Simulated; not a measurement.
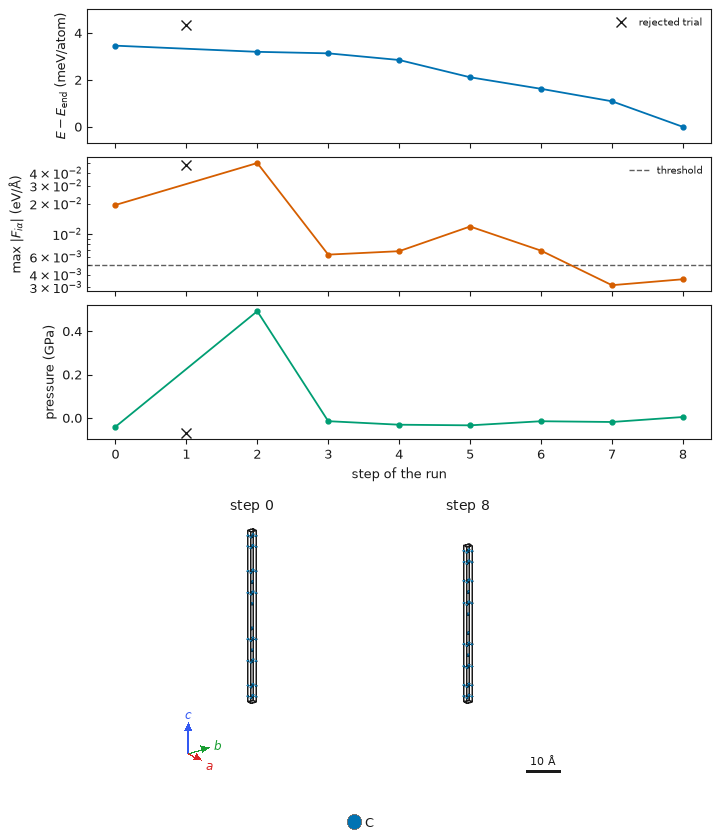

First and last geometry of a relaxation of crystalline C (set up in R-3m), with the history of the run. A ball-and-stick model of the conventional cell (3 times the calculation's cell), seen slightly off an axis. Lengths and directions refer to the drawn axes.

Computed with DFT PBE+D3(BJ), scalar-relativistic, plane waves, PAW. Set-up: plane-wave cutoff 420 eV; k-point mesh 18 × 18 × 18; occupations gaussian; smearing width 0.1 eV; no spin polarisation; cell and atoms relaxed; force threshold 0.005 eV/Å; at most 80 steps.

Q: Did the run converge, and what did it change?

A: The run was cut off at its time limit before the program reported convergence, but its last step already meets the force threshold: the largest component is 0.0036 eV/Å against 0.005 eV/Å. The pressure is within 0.01 GPa of its target. The largest moves relative to the cell, 0.56 Å, are those of C atoms. Cell: a = b 2.465 → 2.466 Å (0.0 %), c 52.931 → 48.244 Å (−8.9 %). Volume −8.8 %. The space group stays R-3m (No. 166). After 7 accepted moves (8 points after the start) the energy has fallen by 3.5 meV per atom. The largest force component goes from 0.019 to 0.0036 eV/Å. The pressure goes from −0.04 to 0.00 GPa. The line search rejected the trial step at point 1 of the run, counted from 0.
